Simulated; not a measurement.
System: V₂CoS₄.

Space group C2/m; not relaxed (largest force 0.6 eV/Å); the calculation finds a residual pressure of about −12 GPa at this fixed cell; spin-polarised. The cell comes from a database of computed structures, not from a measurement.

```
V Co S
1.0
    12.23856    0.00000    0.00000
     0.00000    3.26220    0.00000
    -2.60519    0.00000    5.19533
V Co S
4 2 8
Direct
  0.24308 0.50000 0.68900
  0.74308 0.00000 0.68900
  0.25692 0.00000 0.31100
  0.75692 0.50000 0.31100
  0.00000 0.00000 0.00000
  0.50000 0.50000 0.00000
  0.13722 0.50000 0.97977
  0.63722 0.00000 0.97977
  0.36278 0.00000 0.02023
  0.86278 0.50000 0.02023
  0.39197 0.50000 0.55163
  0.89197 0.00000 0.55163
  0.10803 0.00000 0.44837
  0.60803 0.50000 0.44837
```

Theory: DFT LDA, scalar-relativistic, plane waves, PAW.

**What makes up the frontier states of this crystal?**

The calculation finds no gap at the Fermi level (semilocal functionals can close small gaps). The states at the Fermi level: V 3d (55 %), Co 3d (25 %) and S 3p (15 %) by Löwdin projection on a minimal orbital set; in space V about 45 %, Co about 25 % and S about 25 %.

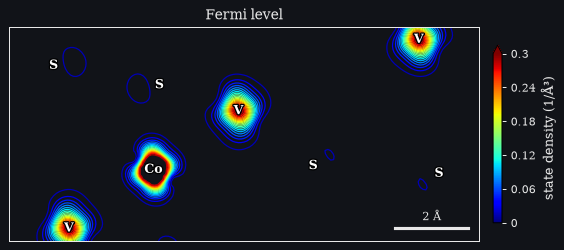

Computed densities of these states (window −0.25 to +0.25 eV about the Fermi level) on the (010) plane of the conventional cell.

In a PAW calculation such maps are meaningful between the atoms, not at the nuclei.

Cost of the run: 4.2 min on 2 threads of Arm Neoverse N1, with other jobs on the host, peak memory 1.2 GiB.
